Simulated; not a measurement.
This input was run:

```
crystal:
  lattice:
    - [5.0949889201, 0.0, 0.0]
    - [0.0, 5.0949889201, 0.0]
    - [0.0, 0.0, 5.0949889201]
  atoms:
    - { symbol: La, position: [0.5, 0.5, 0.0] }
    - { symbol: La, position: [0.0, 0.5, 0.5] }
    - { symbol: La, position: [0.5, 0.0, 0.5] }
    - { symbol: Al, position: [0.0, 0.0, 0.0] }
    - { symbol: "N", position: [0.5, 0.5, 0.5] }
basis:
  ecutwfc: 420
kpoints:
  mp_grid: { grid: [8, 8, 8] }
  band_path:
    path:
      - [[0.0, 0.0, 0.0], [0.0, 0.5, 0.0], [0.5, 0.5, 0.0], [0.0, 0.0, 0.0], [0.5, 0.5, 0.5], [0.0, 0.5, 0.0]]
      - [[0.5, 0.5, 0.5], [0.5, 0.5, 0.0]]
    npoints: 10
hamiltonian:
  xc: pbe
scf:
  occupations: { method: gaussian, width: 0.1 }
output:
  forces: true
  stress: true
  eigenvalues: true
  populations: true
  dos: { projected: true, de: 0.02 }
  bader: false
  write_density: true
  write_potential: true
  elf: true
  volumetric_format: npy
magnetization:
  noncollinear: true
  spin_orbit: true
```

Launched with:
```bash
dft run input.yaml --threads 1 --pin off --max-ram 2560MiB --backend cpu --events-out ev --progress --plain --runs-dir out
```

Predict the main features of the band structure. The path is Γ–X–M–Γ–R–X|R–M.

A metal: 10 spinor bands cross the Fermi level along this path (the two partners of a degenerate pair count as two). Bands cross the Fermi level on every line of the path. At Γ the nearest levels lie 0.79 eV below and 0.86 eV above the Fermi level.

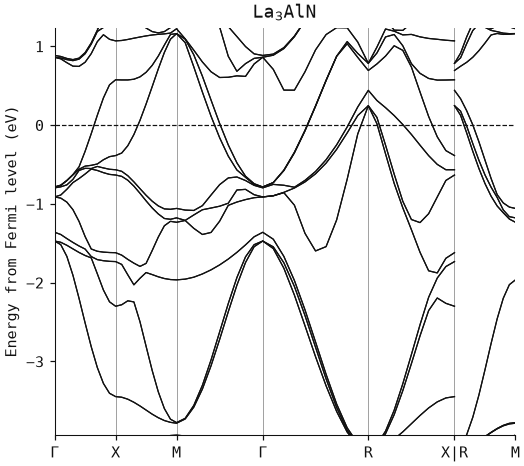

Band structure. Energies are counted from the Fermi level.

Cost: the PBE single point with spin-orbit coupling behind this (5 atoms in its input) took 5.6 min of wall time on one thread of Intel Xeon at 2.5 GHz (Skylake/Cascade Lake), with a peak memory of 0.91 GiB. The host was shared, and the program was a development build.
